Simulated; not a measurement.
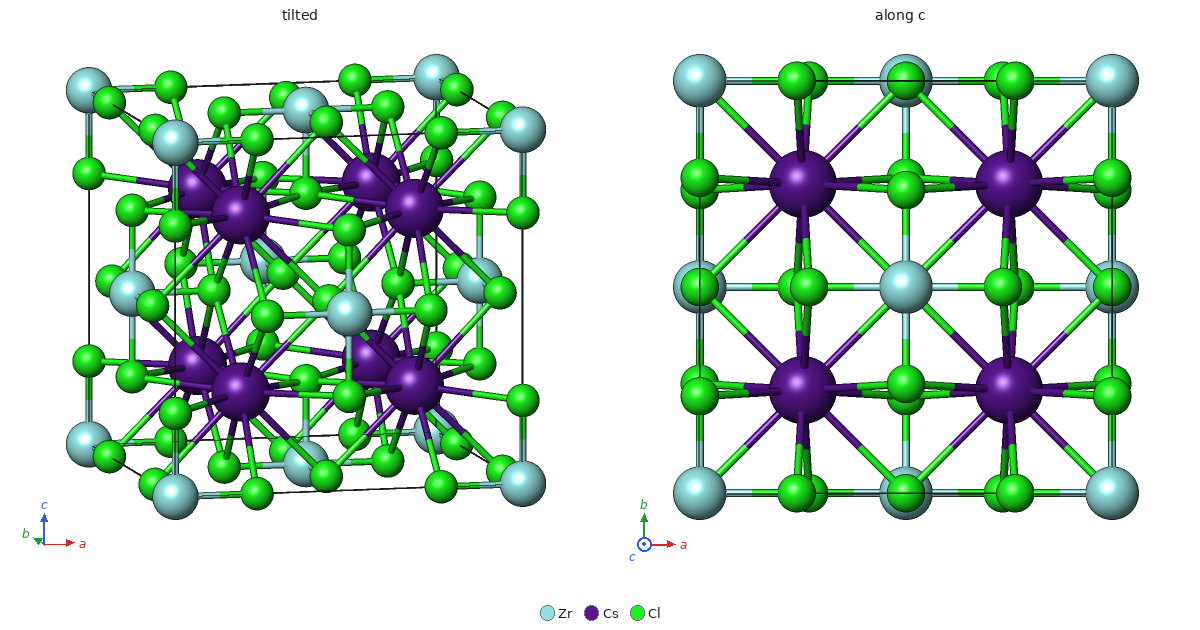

Crystal structure, ball-and-stick style, seen slightly off an axis and along the c axis. The conventional unit cell is outlined; an atom on or near a face, edge or corner is repeated at each equivalent position. Cell: a = 10.38 Å, b = 10.38 Å, c = 10.38 Å, α = 90.00°, β = 90.00°, γ = 90.00°.

The structure is a structure as deposited in the Crystallography Open Database, scaled to 98.7 % of the listed volume; no relaxation was done. The program was used for an electronic-structure calculation on it.

What is this?

Answer. The material is Cs2ZrCl6. The symmetry is that of Fm-3m (No. 225), on a face-centred cubic lattice. Counting shared atoms by their share gives 8 Cs, 4 Zr, 24 Cl, or 36 atoms. Each Zr has six Cl in an octahedral arrangement at about 2.4 Å. The coordination shell of Cs holds twelve Cl in a cuboctahedral arrangement at about 3.7 Å. Around each Cl lie four Cs and one Zr in a distorted square pyramidal arrangement (about 3.7 Å to Cs, 2.4 Å to Zr). With all bonds counted the structure is a three-dimensional framework. Leaving out the bonds to Cs, what remains is separate ZrCl6 groups.

Calculation details: DFT, PAW plane waves, r2SCAN; 500 eV cutoff, k-points about 0.21 Å⁻¹ apart, cold smearing of 0.14 eV, no spin polarisation.

Predict the gap.

Answer. An insulator at this level, with a gap of 4.22 eV on the k-mesh.

How are the electrons shared out in a Bader analysis?

Answer. Cs +0.89 e; Zr +2.45 e; Cl -0.70 e.

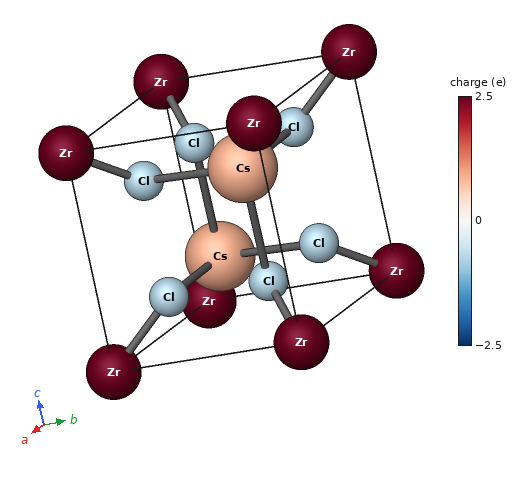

The atoms coloured by those charges. The run's cell of 9 atoms is drawn, so axes and origin can differ from the first picture.

Do the forces and the stress vanish for this geometry?

Answer. No. The largest force is 0.50 eV/Å, on Cl. The pressure is 1.7 GPa, so the cell would expand.

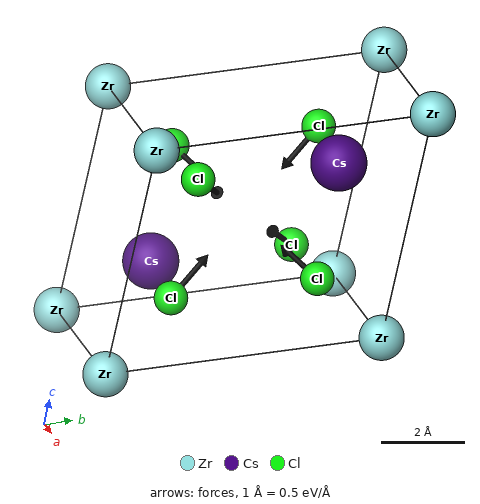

The forces as arrows. The run's cell of 9 atoms is drawn, so axes and origin can differ from the first picture.

Run time: the run behind this (9 atoms in its input) took 83 s on one thread (processor not recorded). The program was a development build.
